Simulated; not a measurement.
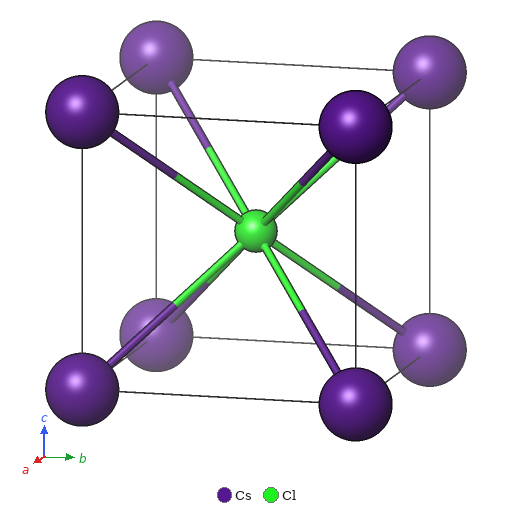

System: substitution (removed Cs, added Fe) in CsCl. The picture shows the cell.

The given structure:
```xyz
2
Lattice="4.2029 0.0000 0.0000 0.0000 4.2029 0.0000 0.0000 0.0000 4.2029" Properties=species:S:1:pos:R:3 pbc="T T T"
Cs    0.0000    0.0000    0.0000
Cl    2.1014    2.1014    2.1014
```

Method: charge states of a point defect in a periodic supercell, each relaxed, energies over the elements' standard states with the Fermi level at the host's valence band top, point-charge and potential alignment terms added, no band filling term, levels over that top; plane waves with PAW datasets; energies extrapolated to zero smearing. Level: PBE, allowed.

- host atoms in supercell: 32
- wave cutoff: 420 eV
- k mesh: 2×2×2
- occupations: Gaussian
- smearing width: 0.01 eV
- k shift: (0, 0, 0) (mesh steps)
- start displacement: 0 Å
- defect kind: substitution
- removed element: Cs
- added element: Fe
- defect place: (0, 0, 0) (fraction of the host cell vector)
- host gap: 5.017 eV
- static dielectric xx yy zz: (10.19, 10.19, 10.19)

Describe the result: the formation energy of each charge state against the Fermi level.

The stable charge changes at 2.28 eV (+1/0) and 2.78 eV (0/−1) above the valence band top. Of the charges run, the lowest is +1 at the valence band top, 0 at mid-gap and −1 at the conduction band bottom, 5.02 eV higher. With the Fermi level at mid-gap the formation energy is 6.6 eV against the elements' standard states.

| charge | formation energy with the Fermi level at the valence band top (eV) |
| --- | --- |
| +1 | 4.30 |
| 0 | 6.58 |
| −1 | 9.36 |

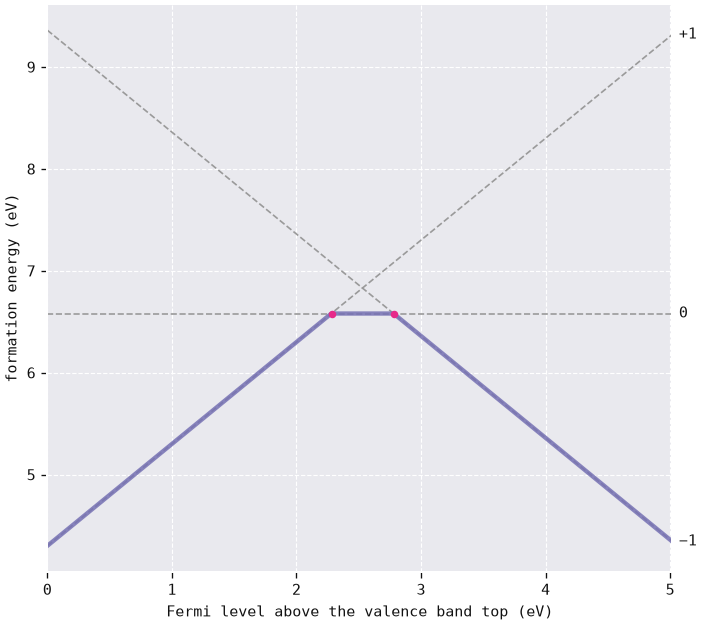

The thick line follows the lowest charge state; the axis spans the host's computed gap.

Keep in mind: another magnetic order may lie lower; charged cell in a neutralising background; coarse k mesh; fractional moment from partly filled bands; narrow smearing for a metal; potential alignment in doubt; small supercell; symmetry that the supercell leaves at the site kept.

Wall times with 32 atoms in the input: PBE single point, 7.7 s on 4 threads of Intel Xeon at 2.8 GHz (Skylake/Cascade Lake); PBE relaxation (3 runs), 3 to 3.5 min each on 4 threads of Arm Neoverse V2. Launch command: `dft run input.yaml --threads 4 --pin off --max-ram 6144MiB --backend cpu --events-out ev --progress --plain --runs-dir out`. The times give a sense of scale, and aren't a controlled comparison. The machines were shared with other jobs. The program was a development build.
